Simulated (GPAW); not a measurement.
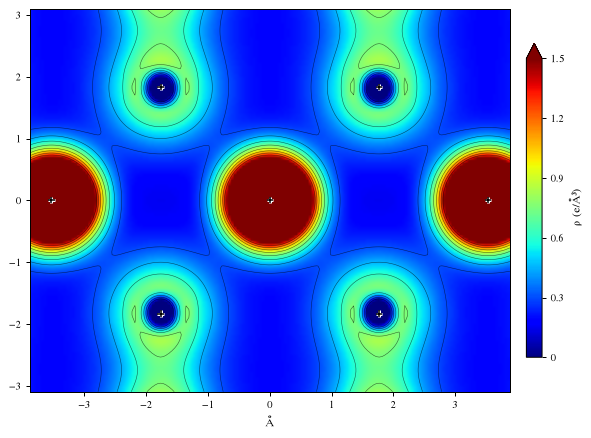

The valence pseudo-density on a plane through atoms (crosses mark nuclei in the plane).

Computed with Kohn-Sham DFT of a periodic cell, PBEsol, PAW data sets made by gpaw-setup for the functional in GPAW 26.7.0.

Candidates:
A. WO3, a = 3.81 Å, b = 3.81 Å, c = 3.81 Å, α = 90.00°, β = 90.00°, γ = 90.00°. Space group Pm-3m; a cell that goes back to a database of computed crystals (as listed there, or changed since), not necessarily the ambient phase.
B. ZrB2, a = 3.17 Å, b = 3.17 Å, c = 3.53 Å, α = 90.00°, β = 90.00°, γ = 120.00°. Space group P6/mmm; computed pressure about −5 GPa in this cell.
C. Cu3Sn, a = 6.17 Å, b = 6.17 Å, c = 6.17 Å, α = 90.00°, β = 90.00°, γ = 90.00°. Space group Fm-3m; a cell that goes back to a database of computed crystals (as listed there, or changed since), not necessarily the ambient phase; computed pressure about −6 GPa in this cell.

**Which system is this?**

Candidate B: ZrB2 on the (110) plane of the conventional cell, which holds Zr and B. Zr–B (2.54 Å): ρ is about 0.31 e/Å³ halfway.

Run times: 3 timed runs behind this (PBEsol single point; inputs of 3 to 4 atoms) needed 17 to 64 s of wall time each, on one thread of various Arm Neoverse and Intel Xeon processors. The hosts were shared, so the times are rough.
